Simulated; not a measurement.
**Molecular dynamics, with input and output: TiO2 (part 1 of 5)**

TiO2 (P1, 12 atoms in the cell), computed with DFT r2SCAN-D3(BJ), scalar-relativistic, plane waves, PAW, PAW set soft_1, no spin polarisation.

The structure derives from a Materials Project entry. It belongs to a series of runs on one base structure; here: dynamics from the last frame of the run before.

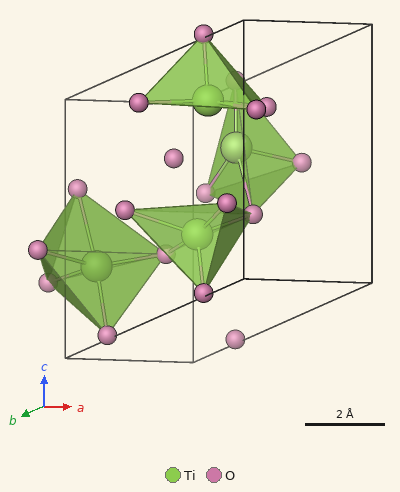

**Figure 1.** The starting structure (polyhedral view of the cell of the calculation, set on other vectors, seen at an oblique angle; polyhedra are completed across the faces of the cell). An atom can appear more than once, as a periodic image.

**Summary**

```json
{"quantity": "outcome", "value": "finished"}
{"quantity": "mean temperature over the second half", "value": "1867 K"}
{"quantity": "trajectory", "value": "109 steps, 81.75 fs"}
{"quantity": "ensemble", "value": "nvt_langevin"}
{"quantity": "temperature in the input", "value": "3360.0 K"}
{"quantity": "time step", "value": "0.75 fs"}
{"quantity": "space group of the start (tolerance 0.01 Å)", "value": "P1 (1)"}
{"quantity": "electrons treated", "value": "96"}
{"quantity": "potential energy (free energy of the electrons) (last step)", "value": "−14584.5963 eV"}
{"quantity": "Fermi energy (last step)", "value": "7.528 eV"}
{"quantity": "largest force (length of the vector) (last step)", "value": "2.912 eV/Å"}
{"quantity": "hardware", "value": "4 threads of Arm Neoverse V2, 24 GiB of memory available, shared host"}
{"quantity": "wall time", "value": "28 min (CPU time 1.9 h)"}
{"quantity": "peak memory", "value": "1.5 GiB"}
```

**Notes**

Notes on the run: the dispersion correction has no parameters fitted for this combination and takes those fitted for r2SCAN with other terms. So short a trajectory is not equilibrated. The logged temperature at the start can lie below the typed one, since it is counted over all degrees of freedom. The thermostat's set value was ramped during the run, so the run isn't at equilibrium.

**The input**
```yaml
crystal:
  lattice:
    - [6.153577, -1.883468, 0.0]
    - [6.153577, 1.883468, 0.0]
    - [-1.928326, 0.0, 6.328967]
  atoms:
    - { symbol: Ti, position: [0.78993159, 0.81987076, 0.70521019] }
    - { symbol: Ti, position: [0.18366603, -0.0287592, 0.69100807] }
    - { symbol: Ti, position: [0.21675613, 0.08636382, 0.26424007] }
    - { symbol: Ti, position: [0.81383535, 0.94759357, 0.23652022] }
    - { symbol: O, position: [0.06916457, 0.00117374, 0.36728262] }
    - { symbol: O, position: [0.68961138, 0.55585913, 0.66564449] }
    - { symbol: O, position: [0.23433536, 0.0049298, -0.0159553] }
    - { symbol: O, position: [0.91863983, 0.95317774, 0.66719606] }
    - { symbol: O, position: [0.68712993, 0.71970816, 0.34793805] }
    - { symbol: O, position: [0.78488019, 0.96356542, 0.97690165] }
    - { symbol: O, position: [0.26051932, 0.26149475, 0.59193927] }
    - { symbol: O, position: [0.28081153, 0.46150575, 0.24788072] }
basis:
  ecutwfc: 500.0
kpoints:
  mp_grid: { grid: [5, 5, 3] }
hamiltonian:
  xc: r2scan
  dispersion: d3bj
  pseudopotentials: { kind: paw, paw: { folder: soft_1 } }
scf:
  occupations: { method: fermi_dirac, width: 0.36 }
  lower_state_search: "off"
md:
  timestep: 0.75
  n_steps: 109
  ensemble: nvt_langevin
  temperature: 3360.0
  initial_velocities: maxwell_boltzmann
  seed: 678534
  friction: 0.02
  temperature_schedule:
    - { n_steps: 82, end_temperature: 300.0 }
    - { n_steps: 27, end_temperature: 300.0 }
```

Launch command:
```bash
dft run input.yaml --threads 4 --pin off --max-ram 10240MiB --backend cpu --events-out ev --progress --plain --runs-dir out
```

**Output**
```
Warning: md: disabling space-group detection — thermal motion breaks the input geometry's symmetry, so no spatial operation reduces the k-mesh or symmetrises the density; time reversal is kept, so that k and −k are solved as one point where they differ and the mesh holds both, and exact exchange and, on two spinor components, a DFT+U term hold to it where the run has them: on two components no moment then forms, and a state that bears one, which a typed moment (crystal.atoms[].spin; refused beside efield: under a hybrid functional) reaches, can lie lower, under hf by electronvolts; crystal.symmetry.detect: false (a key that needs symmetry detection or time reversal refuses this as the deck is read) with time_reversal: false beside it drops time reversal too
Warning: the engine holds no damping parameters fitted to this dispersion correction and functional, so the run takes those fitted to r2scan beside the three-body term, which d3bj leaves out (hamiltonian.dispersion, under Limitations)
band count auto-derived: 65 (N_el = 96.0; filled up to band 48; 60 by the electrons, moments and atoms)
Engine: dft, aarch64-unknown-linux-gnu
Pseudopotentials: kind: paw
Pseudopotential: Ti, paw, valence charge 12, recommended cutoff 500 eV (meta_gga), [file]
Pseudopotential: O, paw, valence charge 6, recommended cutoff 500 eV (meta_gga), [file]
Functional definition: r2SCAN
  parameter k0 = 0.174
  parameter k1 = 0.065
  parameter a1 = 4.9479
  exchange = r2scan_x(k0 = k0, k1 = k1, a1 = a1)
  correlation = r2scan_c
Crystal: 12 atoms, lattice volume = 146.706 Å³
Basis set: ecut = 500 eV, 3713 PW (Γ), exchange–correlation on 192×192×200 points (64 copies of the dense FFT grid, shifted against one another)
Bands: 65, of which v1, the nominal top of the filled ones, is band 48 counted from 1 (47 counted from 0)
Symmetry: 1 space group operations
k-points: 38 of 75 (time reversal used)
Non-local potential: Ti, projectors of the file, l = 0: 3, l = 1: 2, l = 2: 3, l = 3: 1
Non-local potential: O, projectors of the file, l = 0: 2, l = 1: 2, l = 2: 1
PAW form: soft (Blöchl's): semilocal exchange-correlation on the pseudo side does not see the compensation charge
PAW frozen core: Ti, regenerated for the run's functional (the file was generated under x = pbe(κ = 0.804, μ = 0.2195149727645171), c = pbe(β = 0.06672455060314922))
PAW frozen core: O, regenerated for the run's functional (the file was generated under x = pbe(κ = 0.804, μ = 0.2195149727645171), c = pbe(β = 0.06672455060314922))
PAW one-centre angular grid: Ti, 590 points (default); XC on 160 Gauss nodes
PAW one-centre angular grid: O, 302 points (default); XC on 160 Gauss nodes
Initial density: superposition of atomic densities (chi_scale 0.1, normalization cell, long waves kept (reshape's long-wave potential 0.05 eV rms))
Initial wavefunctions: pseudopotential atomic-orbital guess
Functional: x = r2scan, c = r2scan; τ floored in thin density (d = 2e-4 eV/Å³)
SCF iter   1: F=-14579.571325 eV  HF=-14582.883049 eV  |F-HF|=3.31e0  |Δ(HF+E_count)|=         —  Δρ=7.23e-2  dr2=8.06e0  dr2_τ=1.30e0  ethr=3.10e-3  ⟨swp⟩=5.0  Hψ=7868  notcnv=0
preconditioner: auto → Resta (q_TF=auto, 2.542 Å⁻¹)  ε∞=5.7  [insulator: Δε(μ)=3.228 eV  Ē_g=11.276 eV  σ=0.360 eV  W_gap=0.98  n_scr=44 (ndim 8)  ℏωp=24.5 eV  f_vac=0.019  D(μ)=0.20/eV (n_scr^D=0)  ε∞_Penn≈5.7]
SCF iter   2: F=-14581.647852 eV  HF=-14582.320973 eV  |F-HF|=6.73e-1  |Δ(HF+E_count)|=   5.62e-1  Δρ=4.09e-2  dr2=2.26e0  dr2_τ=2.77e-1  ethr=3.10e-3  ⟨swp⟩=2.0  Hψ=4864  notcnv=0
SCF iter   3: F=-14582.064558 eV  HF=-14582.427050 eV  |F-HF|=3.62e-1  |Δ(HF+E_count)|=   1.06e-1  Δρ=2.44e-2  dr2=1.05e0  dr2_τ=4.76e-2  ethr=2.35e-3  ⟨swp⟩=2.0  Hψ=4156  notcnv=0
SCF iter   4: F=-14582.373239 eV  HF=-14582.395214 eV  |F-HF|=2.20e-2  |Δ(HF+E_count)|=   3.18e-2  Δρ=7.72e-3  dr2=8.77e-2  dr2_τ=7.48e-3  ethr=1.10e-3  ⟨swp⟩=2.1  Hψ=4446  notcnv=0
SCF iter   5: F=-14582.389100 eV  HF=-14582.400515 eV  |F-HF|=1.14e-2  |Δ(HF+E_count)|=   5.30e-3  Δρ=3.97e-3  dr2=2.64e-2  dr2_τ=2.41e-3  ethr=9.13e-5  ⟨swp⟩=2.3  Hψ=3958  notcnv=0
SCF iter   6: F=-14582.400303 eV  HF=-14582.400218 eV  |F-HF|=8.45e-5  |Δ(HF+E_count)|=   2.97e-4  Δρ=1.50e-3  dr2=4.10e-3  dr2_τ=2.61e-4  ethr=2.75e-5  ⟨swp⟩=2.0  Hψ=3663  notcnv=0
SCF iter   7: F=-14582.400736 eV  HF=-14582.401465 eV  |F-HF|=7.28e-4  |Δ(HF+E_count)|=   1.25e-3  Δρ=9.53e-4  dr2=1.35e-3  dr2_τ=1.23e-4  ethr=4.27e-6  ⟨swp⟩=2.0  Hψ=3596  notcnv=0
SCF iter   8: F=-14582.401414 eV  HF=-14582.401455 eV  |F-HF|=4.04e-5  |Δ(HF+E_count)|=   1.01e-5  Δρ=3.67e-4  dr2=2.12e-4  dr2_τ=1.87e-5  ethr=1.41e-6  ⟨swp⟩=2.0  Hψ=3595  notcnv=0
SCF iter   9: F=-14582.401507 eV  HF=-14582.401503 eV  |F-HF|=4.26e-6  |Δ(HF+E_count)|=   4.82e-5  Δρ=1.32e-4  dr2=3.03e-5  dr2_τ=2.40e-6  ethr=2.20e-7  ⟨swp⟩=2.1  Hψ=3428  notcnv=0
SCF iter  10: F=-14582.401513 eV  HF=-14582.401512 eV  |F-HF|=3.91e-7  |Δ(HF+E_count)|=   9.34e-6  Δρ=6.06e-5  dr2=6.99e-6  dr2_τ=4.71e-7  ethr=3.15e-8  ⟨swp⟩=2.0  Hψ=3593  notcnv=0
SCF iter  11: F=-14582.401681 eV  HF=-14582.401682 eV  |F-HF|=7.25e-7  |Δ(HF+E_count)|=   1.70e-4  Δρ=3.58e-5  dr2=1.97e-6  dr2_τ=1.87e-7  ethr=7.28e-9  ⟨swp⟩=2.0  Hψ=3464  notcnv=0
SCF iter  12: F=-14582.401682 eV  HF=-14582.401682 eV  |F-HF|=4.65e-8  |Δ(HF+E_count)|=   1.17e-7  Δρ=1.25e-5  dr2=2.53e-7  dr2_τ=1.97e-8  ethr=2.06e-9  ⟨swp⟩=2.0  Hψ=3461  notcnv=0
SCF iter  13: F=-14582.401682 eV  HF=-14582.401682 eV  |F-HF|=6.63e-8  |Δ(HF+E_count)|=   4.83e-8  Δρ=8.32e-6  dr2=1.06e-7  dr2_τ=9.37e-9  ethr=2.63e-10  ⟨swp⟩=2.0  Hψ=3485  notcnv=0
SCF iter  14: F=-14582.401682 eV  HF=-14582.401682 eV  |F-HF|=1.89e-9  |Δ(HF+E_count)|=   8.57e-9  Δρ=3.01e-6  dr2=1.22e-8  dr2_τ=1.11e-9  ethr=1.10e-10  ⟨swp⟩=2.0  Hψ=3439  notcnv=0
SCF iter  15: F=-14582.401682 eV  HF=-14582.401682 eV  |F-HF|=2.96e-9  |Δ(HF+E_count)|=   2.75e-9  Δρ=1.86e-6  dr2=4.54e-9  dr2_τ=5.01e-10  ethr=1.25e-11  ⟨swp⟩=4.0  Hψ=6991  notcnv=0
SCF 1 converged in 15 iterations: F = -14582.401682 eV  dr2 = 4.54e-9
  greatest PAW one-centre occupation: 1.000 electrons in one spin orbital (limit 2), on the Ti atom at site 3 (counted from 0), in its partial waves of l = 1
md step     0: t =     0.00 fs  T =  3080.0 K (target 3360.0 K)  F+E_penalty+E_count = -14582.40168216 eV  E_kin = 4.777450 eV  (15 SCF iters)
Initial density: handed on by an earlier stage of this run
Initial wavefunctions: those handed on with the density
iter 1 solved again at ethr=8.46e-6 eV; its pass at ethr=3.10e-3 eV (dr2=8.12e-3 eV) is discarded
SCF iter   1: F=-14582.297705 eV  HF=-14582.291039 eV  |F-HF|=6.67e-3  |Δ(HF+E_count)|=         —  Δρ=2.49e-3  dr2=7.41e-3  dr2_τ=1.06e-1  ethr=8.46e-6  ⟨swp⟩=2.0  Hψ=12636  notcnv=0
preconditioner: auto → Resta (q_TF=auto, 2.542 Å⁻¹)  ε∞=6.0  [insulator: Δε(μ)=2.984 eV  Ē_g=11.023 eV  σ=0.360 eV  W_gap=0.97  n_scr=44 (ndim 8)  ℏωp=24.5 eV  f_vac=0.114  D(μ)=0.28/eV (n_scr^D=0)  ε∞_Penn≈6.0]
SCF iter   2: F=-14582.300663 eV  HF=-14582.301478 eV  |F-HF|=8.15e-4  |Δ(HF+E_count)|=   1.04e-2  Δρ=1.32e-3  dr2=2.08e-3  dr2_τ=1.72e-4  ethr=7.72e-6  ⟨swp⟩=2.0  Hψ=4496  notcnv=0
SCF iter   3: F=-14582.300977 eV  HF=-14582.301225 eV  |F-HF|=2.48e-4  |Δ(HF+E_count)|=   2.54e-4  Δρ=6.90e-4  dr2=6.58e-4  dr2_τ=5.57e-5  ethr=2.17e-6  ⟨swp⟩=2.4  Hψ=3563  notcnv=0
SCF iter   4: F=-14582.301143 eV  HF=-14582.301184 eV  |F-HF|=4.13e-5  |Δ(HF+E_count)|=   4.07e-5  Δρ=2.89e-4  dr2=1.00e-4  dr2_τ=1.37e-5  ethr=6.85e-7  ⟨swp⟩=2.0  Hψ=3710  notcnv=0
SCF iter   5: F=-14582.301188 eV  HF=-14582.301187 eV  |F-HF|=8.20e-7  |Δ(HF+E_count)|=   3.02e-6  Δρ=1.17e-4  dr2=1.63e-5  dr2_τ=1.28e-6  ethr=1.04e-7  ⟨swp⟩=2.0  Hψ=3595  notcnv=0
SCF iter   6: F=-14582.301185 eV  HF=-14582.301190 eV  |F-HF|=4.72e-6  |Δ(HF+E_count)|=   2.77e-6  Δρ=7.03e-5  dr2=7.70e-6  dr2_τ=7.01e-7  ethr=1.69e-8  ⟨swp⟩=2.0  Hψ=3658  notcnv=0
SCF iter   7: F=-14582.301360 eV  HF=-14582.301360 eV  |F-HF|=1.80e-7  |Δ(HF+E_count)|=   1.70e-4  Δρ=2.50e-5  dr2=7.58e-7  dr2_τ=9.72e-8  ethr=8.03e-9  ⟨swp⟩=2.0  Hψ=3488  notcnv=0
SCF iter   8: F=-14582.301360 eV  HF=-14582.301360 eV  |F-HF|=4.37e-8  |Δ(HF+E_count)|=   6.76e-8  Δρ=1.13e-5  dr2=1.63e-7  dr2_τ=1.13e-8  ethr=7.89e-10  ⟨swp⟩=2.0  Hψ=3356  notcnv=0
[...]
md step     1: t =     0.75 fs  T =  3258.3 K (target 3341.3 K)  F+E_penalty+E_count = -14582.30136003 eV  E_kin = 5.053975 eV  (10 SCF iters)
[... from here on the SCF iterations and repeated set-up lines of each step are left out, up to the last step ...]
md step     2: t =     1.50 fs  T =  3389.2 K (target 3304.0 K)  F+E_penalty+E_count = -14582.18258435 eV  E_kin = 5.257004 eV  (10 SCF iters)
md step     3: t =     2.25 fs  T =  3291.0 K (target 3266.7 K)  F+E_penalty+E_count = -14582.05188464 eV  E_kin = 5.104733 eV  (10 SCF iters)
md step     4: t =     3.00 fs  T =  3290.8 K (target 3229.4 K)  F+E_penalty+E_count = -14581.91895062 eV  E_kin = 5.104482 eV  (10 SCF iters)
md step     5: t =     3.75 fs  T =  3107.2 K (target 3192.1 K)  F+E_penalty+E_count = -14581.79407317 eV  E_kin = 4.819647 eV  (8 SCF iters)
md step     6: t =     4.50 fs  T =  3054.2 K (target 3154.8 K)  F+E_penalty+E_count = -14581.66876687 eV  E_kin = 4.737497 eV  (7 SCF iters)
md step     7: t =     5.25 fs  T =  2947.8 K (target 3117.4 K)  F+E_penalty+E_count = -14581.54622890 eV  E_kin = 4.572440 eV  (7 SCF iters)
md step     8: t =     6.00 fs  T =  3013.5 K (target 3080.1 K)  F+E_penalty+E_count = -14581.44269331 eV  E_kin = 4.674259 eV  (7 SCF iters)
md step     9: t =     6.75 fs  T =  3025.0 K (target 3042.8 K)  F+E_penalty+E_count = -14581.35866778 eV  E_kin = 4.692212 eV  (7 SCF iters)
md step    10: t =     7.50 fs  T =  2995.6 K (target 3005.5 K)  F+E_penalty+E_count = -14581.29623241 eV  E_kin = 4.646502 eV  (10 SCF iters)
md step    11: t =     8.25 fs  T =  2864.2 K (target 2968.2 K)  F+E_penalty+E_count = -14581.26048054 eV  E_kin = 4.442728 eV  (7 SCF iters)
md step    12: t =     9.00 fs  T =  2867.0 K (target 2930.9 K)  F+E_penalty+E_count = -14581.26457974 eV  E_kin = 4.447136 eV  (8 SCF iters)
md step    13: t =     9.75 fs  T =  2897.0 K (target 2893.5 K)  F+E_penalty+E_count = -14581.30907923 eV  E_kin = 4.493592 eV  (7 SCF iters)
md step    14: t =    10.50 fs  T =  3147.1 K (target 2856.2 K)  F+E_penalty+E_count = -14581.38149623 eV  E_kin = 4.881464 eV  (7 SCF iters)
md step    15: t =    11.25 fs  T =  3340.7 K (target 2818.9 K)  F+E_penalty+E_count = -14581.45814873 eV  E_kin = 5.181859 eV  (8 SCF iters)
md step    16: t =    12.00 fs  T =  3505.6 K (target 2781.6 K)  F+E_penalty+E_count = -14581.53115455 eV  E_kin = 5.437543 eV  (7 SCF iters)
md step    17: t =    12.75 fs  T =  3368.0 K (target 2744.3 K)  F+E_penalty+E_count = -14581.58227065 eV  E_kin = 5.224197 eV  (8 SCF iters)
md step    18: t =    13.50 fs  T =  3226.3 K (target 2707.0 K)  F+E_penalty+E_count = -14581.59644950 eV  E_kin = 5.004315 eV  (7 SCF iters)
md step    19: t =    14.25 fs  T =  3685.6 K (target 2669.6 K)  F+E_penalty+E_count = -14581.58348104 eV  E_kin = 5.716797 eV  (7 SCF iters)
md step    20: t =    15.00 fs  T =  3504.6 K (target 2632.3 K)  F+E_penalty+E_count = -14581.56257031 eV  E_kin = 5.436014 eV  (11 SCF iters)
md step    21: t =    15.75 fs  T =  3545.9 K (target 2595.0 K)  F+E_penalty+E_count = -14581.54694879 eV  E_kin = 5.500095 eV  (7 SCF iters)
md step    22: t =    16.50 fs  T =  3456.3 K (target 2557.7 K)  F+E_penalty+E_count = -14581.52791911 eV  E_kin = 5.361186 eV  (7 SCF iters)
md step    23: t =    17.25 fs  T =  3438.3 K (target 2520.4 K)  F+E_penalty+E_count = -14581.50239497 eV  E_kin = 5.333243 eV  (8 SCF iters)
md step    24: t =    18.00 fs  T =  3306.2 K (target 2483.0 K)  F+E_penalty+E_count = -14581.47464602 eV  E_kin = 5.128318 eV  (8 SCF iters)
md step    25: t =    18.75 fs  T =  3408.7 K (target 2445.7 K)  F+E_penalty+E_count = -14581.46180563 eV  E_kin = 5.287363 eV  (7 SCF iters)
md step    26: t =    19.50 fs  T =  3650.5 K (target 2408.4 K)  F+E_penalty+E_count = -14581.46553064 eV  E_kin = 5.662406 eV  (7 SCF iters)
md step    27: t =    20.25 fs  T =  3806.7 K (target 2371.1 K)  F+E_penalty+E_count = -14581.47895555 eV  E_kin = 5.904641 eV  (8 SCF iters)
md step    28: t =    21.00 fs  T =  3694.0 K (target 2333.8 K)  F+E_penalty+E_count = -14581.51268794 eV  E_kin = 5.729899 eV  (8 SCF iters)
md step    29: t =    21.75 fs  T =  3559.2 K (target 2296.5 K)  F+E_penalty+E_count = -14581.56619202 eV  E_kin = 5.520678 eV  (8 SCF iters)
md step    30: t =    22.50 fs  T =  3167.9 K (target 2259.1 K)  F+E_penalty+E_count = -14581.64009669 eV  E_kin = 4.913802 eV  (11 SCF iters)
md step    31: t =    23.25 fs  T =  3073.2 K (target 2221.8 K)  F+E_penalty+E_count = -14581.72335344 eV  E_kin = 4.766896 eV  (8 SCF iters)
md step    32: t =    24.00 fs  T =  2824.4 K (target 2184.5 K)  F+E_penalty+E_count = -14581.79963303 eV  E_kin = 4.380935 eV  (8 SCF iters)
md step    33: t =    24.75 fs  T =  2960.1 K (target 2147.2 K)  F+E_penalty+E_count = -14581.86664925 eV  E_kin = 4.591515 eV  (8 SCF iters)
md step    34: t =    25.50 fs  T =  3194.5 K (target 2109.9 K)  F+E_penalty+E_count = -14581.92494620 eV  E_kin = 4.954995 eV  (8 SCF iters)
md step    35: t =    26.25 fs  T =  3183.0 K (target 2072.6 K)  F+E_penalty+E_count = -14581.98490027 eV  E_kin = 4.937237 eV  (8 SCF iters)
md step    36: t =    27.00 fs  T =  3313.8 K (target 2035.2 K)  F+E_penalty+E_count = -14582.04739270 eV  E_kin = 5.140170 eV  (8 SCF iters)
md step    37: t =    27.75 fs  T =  3161.0 K (target 1997.9 K)  F+E_penalty+E_count = -14582.10411779 eV  E_kin = 4.903106 eV  (8 SCF iters)
md step    38: t =    28.50 fs  T =  2905.8 K (target 1960.6 K)  F+E_penalty+E_count = -14582.14726260 eV  E_kin = 4.507306 eV  (8 SCF iters)
md step    39: t =    29.25 fs  T =  3107.0 K (target 1923.3 K)  F+E_penalty+E_count = -14582.18257806 eV  E_kin = 4.819256 eV  (8 SCF iters)
md step    40: t =    30.00 fs  T =  3159.0 K (target 1886.0 K)  F+E_penalty+E_count = -14582.21035444 eV  E_kin = 4.900020 eV  (11 SCF iters)
md step    41: t =    30.75 fs  T =  2978.6 K (target 1848.7 K)  F+E_penalty+E_count = -14582.21430929 eV  E_kin = 4.620127 eV  (7 SCF iters)
md step    42: t =    31.50 fs  T =  3121.4 K (target 1811.3 K)  F+E_penalty+E_count = -14582.20186036 eV  E_kin = 4.841638 eV  (7 SCF iters)
md step    43: t =    32.25 fs  T =  2944.3 K (target 1774.0 K)  F+E_penalty+E_count = -14582.17989709 eV  E_kin = 4.566905 eV  (7 SCF iters)
md step    44: t =    33.00 fs  T =  2819.9 K (target 1736.7 K)  F+E_penalty+E_count = -14582.14506733 eV  E_kin = 4.374065 eV  (7 SCF iters)
md step    45: t =    33.75 fs  T =  2632.8 K (target 1699.4 K)  F+E_penalty+E_count = -14582.09973503 eV  E_kin = 4.083729 eV  (7 SCF iters)
```
